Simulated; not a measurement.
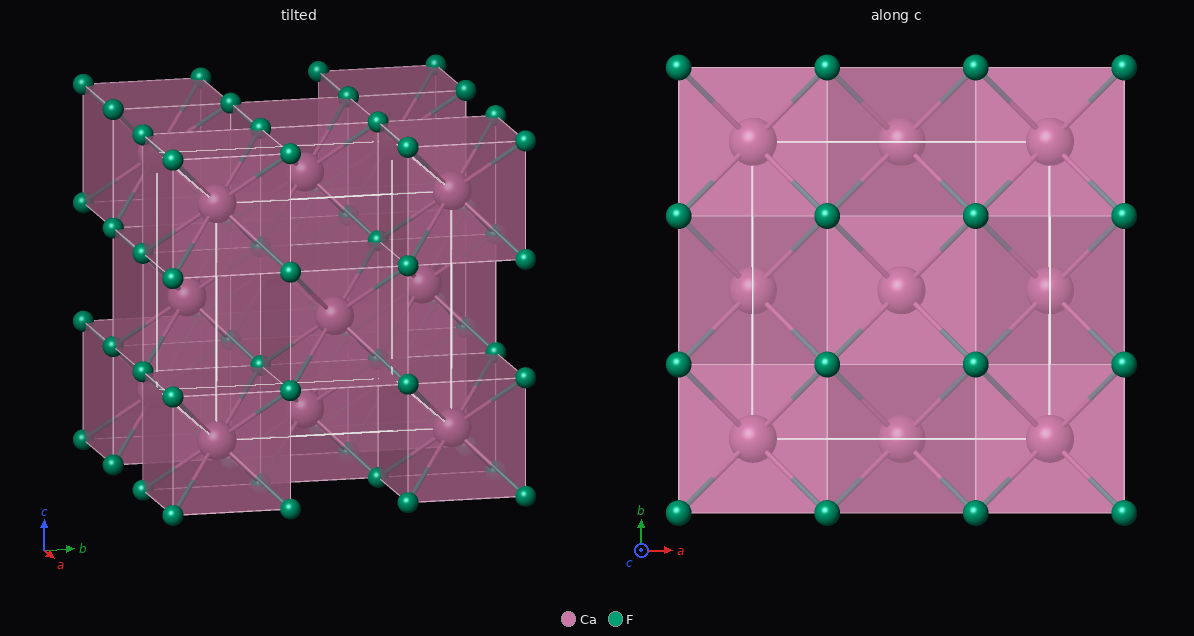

Drawn in the polyhedral manner and seen slightly off an axis and along the c axis. Lines trace the edges of the conventional unit cell. Some atoms of the next cells are drawn as well.

CaF₂, fluorite (CaF₂ type), space group Fm-3m (No. 225), a = 5.439 Å, b = 5.439 Å, c = 5.439 Å, α = 90.00°, β = 90.00°, γ = 90.00°. The model was built from a structure based on an entry of the Crystallography Open Database. Earlier steps of the study may have refined or changed the cell and positions. It was the input of a calculation with the program.

This one geometry was computed with an electronic-structure code (DFT, plane waves, PAW) at three levels of theory: HSE06, PBE and r2SCAN. It was relaxed beforehand with r2SCAN.

Which level gives the highest pressure at this volume, and what does that say about its equilibrium volume?

Answer. Highest: PBE (3.3 GPa), which points to the largest equilibrium volume. Lowest, with the smallest volume: r2SCAN (0.0 GPa). Levels within 0.5 GPa of each other can't be told apart.

How does the band gap change with the level of theory?

Answer. PBE: a gap of 7.38 eV, indirect; r2SCAN: a gap of 8.03 eV, indirect; HSE06: a gap of 9.45 eV, indirect.

Collect the results in a table.

Answer.
| level | cutoff (eV) | k-mesh of the run's cell | gap (eV) | pressure (GPa) |
| --- | --- | --- | --- | --- |
| HSE06 | 420 | 6×6×6 | 9.45 | 1.4 |
| PBE | 420 | 8×8×8 | 7.38 | 3.3 |
| r2SCAN | 500 | 8×8×8 | 8.03 | 0.0 |

Gaps are taken on the k-mesh, the band path or extra points of each run.

Wall time of the runs with 3 atoms in the input: PBE single point, 0.5 s; r2SCAN single point, 0.97 s; HSE06 single point, 14 s. They ran on 4 threads of Arm Neoverse V2. Launch command: `dft run input.yaml --threads 4 --pin off --max-ram 4608MiB --backend cpu --events-out ev --progress --plain --runs-dir out`. This isn't a like-for-like benchmark. The hosts were shared with other jobs. The program was a development build.
